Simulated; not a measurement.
System: LiNbO₃, space group R-3 (No. 148).

Starting cell:
```
CELL_PARAMETERS angstrom
-5.20901 0.00000 0.00000
-2.60451 -4.51114 0.00000
-2.60451 -1.50371 9.47731
ATOMIC_POSITIONS crystal
Li 0.32166 0.32166 0.78502
Li 0.82166 0.82166 0.28502
Li 0.17834 0.17834 0.21498
Li 0.67834 0.67834 0.71498
Nb 0.42811 0.42811 0.46567
Nb 0.92811 0.92811 0.96567
Nb 0.07189 0.07189 0.53433
Nb 0.57189 0.57189 0.03433
O 0.58938 0.84893 0.11666
O 0.08938 0.34893 0.61666
O 0.19503 0.58938 0.11666
O 0.69503 0.08938 0.61666
O 0.84893 0.19503 0.11666
O 0.34893 0.69503 0.61666
O 0.91062 0.65107 0.88334
O 0.41062 0.15107 0.38334
O 0.30497 0.91062 0.88334
O 0.80497 0.41062 0.38334
O 0.65107 0.30497 0.88334
O 0.15107 0.80497 0.38334
```

Calculation: rigid opening of a crystal across a plane by lengthening cell vector c along the normal, one cut a cell, unrelaxed, by plane-wave density functional theory with PAW datasets, free energies less that of the undisturbed cell; scalar-relativistic. Level: r2SCAN, no spin polarisation.

```json
{"setting": "wave cutoff", "value": "500 eV"}
{"setting": "k mesh", "value": "5×5×3"}
{"setting": "occupations", "value": "Gaussian"}
{"setting": "smearing width", "value": "0.05 eV"}
{"setting": "k shift", "value": "(0, 0, 0) (mesh steps)"}
{"setting": "start", "value": "relaxed"}
{"setting": "height of the cut", "value": "0 (fraction of cell vector c)"}
```

What does the calculation give for the separation energy, traction and gap on the k mesh against opening? The opening takes the values 0.0, 0.5, 1.0, 3.0 Å.

The separation energy rises from 0.0 mJ/m² at opening 0.0 Å to 6556.0 mJ/m² at 3.0 Å. The traction goes from 0.00 GPa at opening 0.0 Å to 3.73 GPa at 3.0 Å, not monotonically, with a high of 42.87 GPa at 0.5 Å. The gap on the k mesh stays open and runs from 4.485 eV at opening 0.0 Å to 0.456 eV at 3.0 Å.

```json
{"opening (Å)": "0.0", "separation energy (mJ/m²)": "0.0", "traction (GPa)": "0.00", "gap on the k mesh (eV)": "4.485"}
{"opening (Å)": "0.5", "separation energy (mJ/m²)": "1451.8", "traction (GPa)": "42.87", "gap on the k mesh (eV)": "4.052"}
{"opening (Å)": "1.0", "separation energy (mJ/m²)": "3486.2", "traction (GPa)": "35.57", "gap on the k mesh (eV)": "3.185"}
{"opening (Å)": "3.0", "separation energy (mJ/m²)": "6556.0", "traction (GPa)": "3.73", "gap on the k mesh (eV)": "0.456"}
```

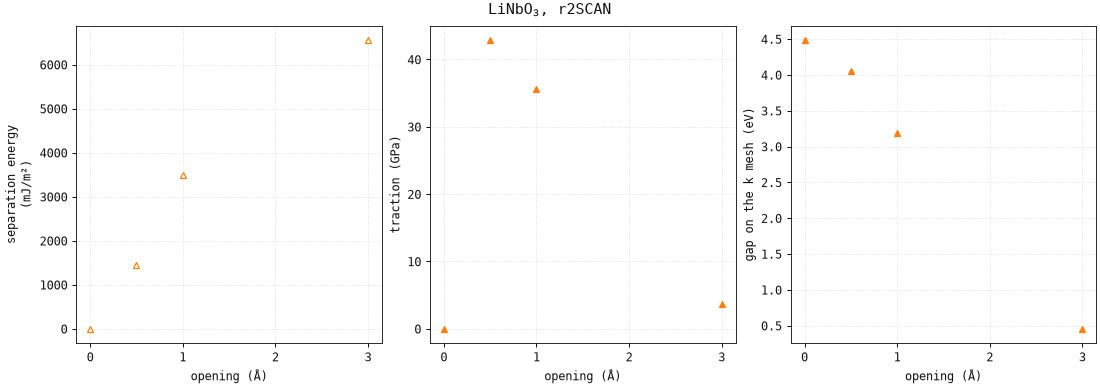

Note: odd k mesh can miss points on the zone edge.

Timing: 4 of the runs behind this (r2SCAN single point; inputs of 20 atoms) took 44 to 74 s of wall time each, on 2 threads of Arm Neoverse V2. Launch command: `dft run input.yaml --threads 2 --pin off --max-ram 5120MiB --backend cpu --events-out ev --progress --plain --runs-dir out`. The hosts were shared, so the times are rough. The program was a development build.
